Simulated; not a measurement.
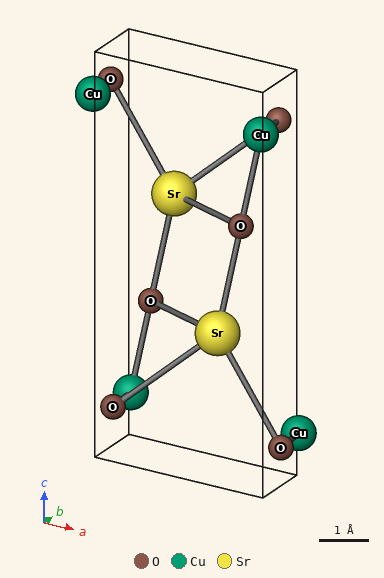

Shown here is a ball-and-stick view of the crystal, taken slightly off an axis. The cell (the run's own, in a reduced setting) is outlined; an atom on or near a face, edge or corner is repeated at each equivalent position.

```cif
data_structure
_symmetry_space_group_name_H-M 'P 1'
_symmetry_Int_Tables_number 1
_cell_length_a 3.5854
_cell_length_b 3.8986
_cell_length_c 8.3841
_cell_angle_alpha 90.000
_cell_angle_beta 102.347
_cell_angle_gamma 90.000
_cell_volume 114.48
loop_
_atom_site_label
_atom_site_type_symbol
_atom_site_fract_x
_atom_site_fract_y
_atom_site_fract_z
_atom_site_occupancy
O1 O 0.05800 0.25000 0.11600 1
O2 O 0.94200 0.75000 0.88400 1
O3 O 0.81900 0.25000 0.63800 1
O4 O 0.18100 0.75000 0.36200 1
Cu1 Cu 0.93800 0.25000 0.87600 1
Cu2 Cu 0.06200 0.75000 0.12400 1
Sr1 Sr 0.68000 0.25000 0.36000 1
Sr2 Sr 0.32000 0.75000 0.64000 1
```

The numbers come from an electronic-structure code, DFT, PAW plane waves, r2SCAN+U, using a kinetic-energy cutoff of 500 eV, k-points about 0.36 Å⁻¹ apart, Fermi-Dirac smearing of 0.1 eV, U_eff = 2.68 eV on Cu d, U_eff = 4.86 eV on O p, collinear spins.

Question: What magnetic order and moments does the run give?

Answer: In the lowest state found: ferromagnetic (within this cell). Site moments: 2 Cu +0.7 μB. The net spin moment of the whole cell is 2.0 μB, including what lies between the atoms and on sites without an arrow.

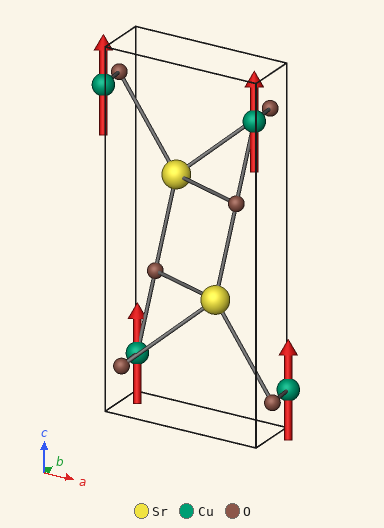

Arrows are the site magnetic moments above 0.25 μB (those induced on non-metal atoms are left out); longer means larger, and red and blue are up and down (without spin-orbit coupling the axis itself is arbitrary).

Where the cell comes from: an entry, possibly a prediction, of the Crystallography Open Database, scaled to 101.1 % of the listed volume. No relaxation was applied. It went into a calculation with the program.

At this level of theory the cell isn't at rest (force components up to 2.4 eV/Å), so its distances can differ from those at equilibrium, the more so the softer the solid, and its magnetic state may change on relaxation.

The run behind this (8 atoms in its input) took 2.2 min (wall time) on one thread (processor not recorded). The program was a development build.
